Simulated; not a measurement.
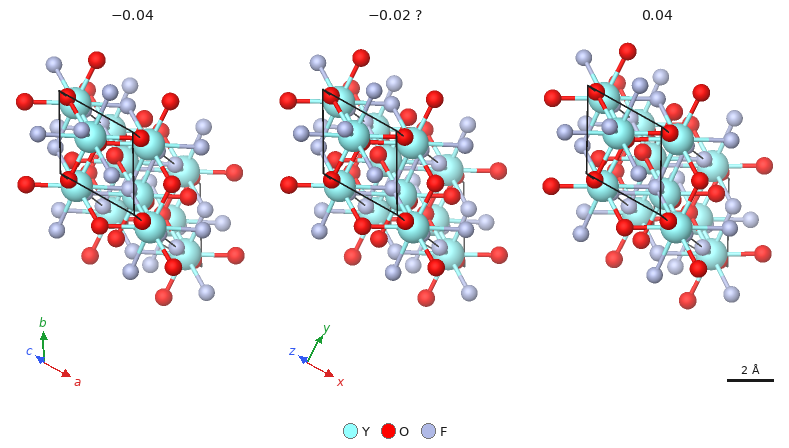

A crystal of YOF (R-3m): the cell is strained along y alone, with the atoms kept at their fractional coordinates. x, y and z are the Cartesian axes of the input. Style: ball-and-stick. Shown: the conventional cell (3 times the calculation's cell), along the c axis, with a slight tilt. Lengths and directions refer to the drawn axes.

The calculation used DFT PBE, scalar-relativistic, plane waves, PAW. Set-up: plane-wave cutoff 420 eV; k-point mesh 6 × 6 × 6; occupations gaussian; smearing width 0.05 eV; no spin polarisation. Energies (free energies at the smearing named) are counted from the relaxed crystal.

```json
{"strain": "−0.040", "energy change (meV/atom)": "17.7"}
{"strain": "−0.030", "energy change (meV/atom)": "9.7"}
{"strain": "−0.020", "energy change (meV/atom)": "?"}
{"strain": "−0.010", "energy change (meV/atom)": "1.1"}
{"strain": "0.000", "energy change (meV/atom)": "0.0"}
{"strain": "0.010", "energy change (meV/atom)": "1.0"}
{"strain": "0.020", "energy change (meV/atom)": "3.7"}
{"strain": "0.030", "energy change (meV/atom)": "8.1"}
{"strain": "0.035", "energy change (meV/atom)": "10.9"}
{"strain": "0.040", "energy change (meV/atom)": "14.0"}
```

Question: Estimate the missing energy from the other rows, and compare with the calculation.

Answer: A straight line between the two neighbours gives 5.4 meV/atom. A cubic through the four nearest rows (−0.040, −0.030, −0.010, 0.000) gives, with Lagrange weights, (−0.1667)(17.7) + (0.6667)(9.7) + (0.6667)(1.1) + (−0.1667)(0.0) = 4.2 meV/atom. The calculation gives 4.2 meV/atom, so the cubic is right to the digits shown and the straight line 1.2 meV/atom too high, as the curve bends upwards here.

The whole profile:

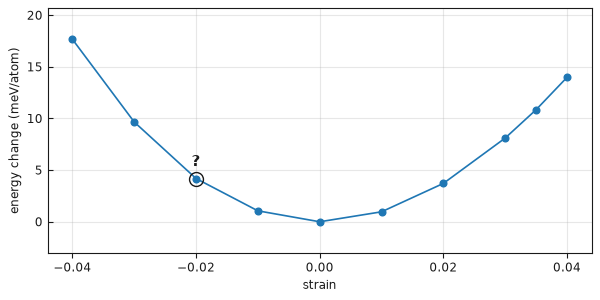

Timing: 10 of the runs behind this (PBE single point; inputs of 6 atoms) needed 1.1 to 3.4 s of wall time each (median 2.1 s), on one thread of AMD EPYC 9R45 (Zen 5). Launch command: `dft run input.yaml --threads 1 --pin off --max-ram 2560MiB --backend cpu --events-out ev --progress --plain --runs-dir out`. The hosts were shared, so the times are rough. The program was a development build.
